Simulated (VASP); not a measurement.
ZrGeS: space group P4/nmm (No. 129), a = 3.626 Å, b = 3.626 Å, c = 8.019 Å, α = 90.00°, β = 90.00°, γ = 90.00°. Source: an entry of the Crystallography Open Database, as set up for an electronic-structure calculation. Forms under 0.4 % of the area are left out.

> What shape follows from the Bravais–Friedel–Donnay–Harker rule?

The forms computed, by share of the surface:

```csv
form,faces,d (Å),share of area (%)
{001},2,8.019,49.5
{101},8,3.304,44.1
{110},4,2.564,6.5
```

The crystal is plate-like. Widths along a, b and c stand as 1.00 : 1.00 : 0.38.

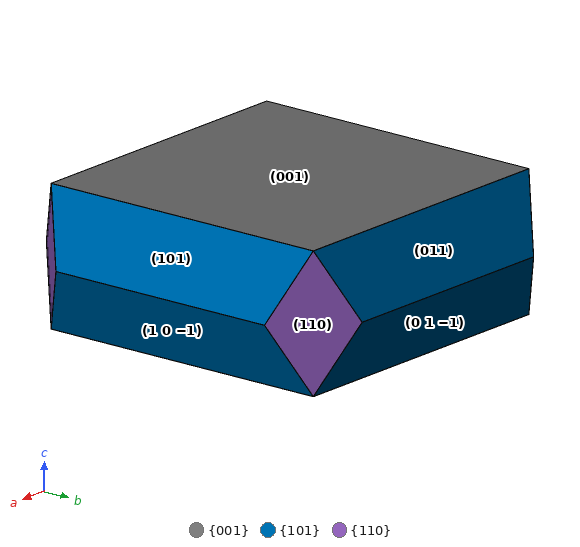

The computed shape, faces indexed. The rule is geometric and ignores bonding and growth conditions.

Time and hardware: the PBE single point behind this (6 atoms in its input) took 2.1 min of wall time on one MPI rank of Intel Xeon Platinum 8488C (Sapphire Rapids). The host was shared with other jobs.
